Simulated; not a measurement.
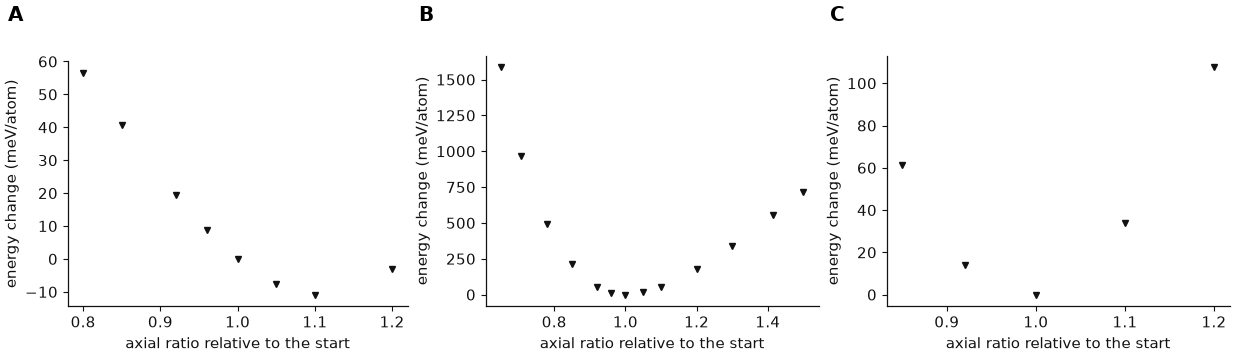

Each panel shows the energy change against relative axial ratio for one of these solids: HCl, Cmc2_1 (No. 36), 19.8 Å³/atom, path axial; SnS, Cmcm (No. 63), 24.9 Å³/atom, path axial; SnSe, Fm-3m (No. 225), 27.3 Å³/atom, path tetragonal.

How it was computed, with an electronic-structure code: deformation of a crystal at fixed volume, lengths along the axis scaled against those across it, fractional coordinates fixed, by plane-wave density functional theory with PAW datasets, free energies less that of the undisturbed cell, pressure positive in compression; scalar-relativistic. Level: PBE with D3(BJ), no spin polarisation.

> Which panel belongs to which solid?

A is HCl (energy change from −10.92 meV/atom to 56.63 meV/atom); B is SnSe (energy change from 0 meV/atom to 1587 meV/atom); C is SnS (energy change from 0 meV/atom to 108 meV/atom).

For HCl, limits of the calculation: reference crystal is not relaxed; shape and atomic fractions are frozen while scaling, which makes layered, chain and framework solids too stiff.

For SnS, limits of the calculation: gap closes along the scan on a mesh chosen for the insulator; reference crystal is not relaxed; shape and atomic fractions are frozen while scaling, which makes layered, chain and framework solids too stiff.

For SnSe, limits of the calculation: gap closes along the scan on a mesh chosen for the insulator; reference crystal is not relaxed.

Time and hardware: 25 of the runs behind this (PBE+D3(BJ) single point; inputs of 2 to 4 atoms) took 2.8 to 15 s of wall time each (median 6.9 s), on one thread (processor not recorded). The program was a development build.
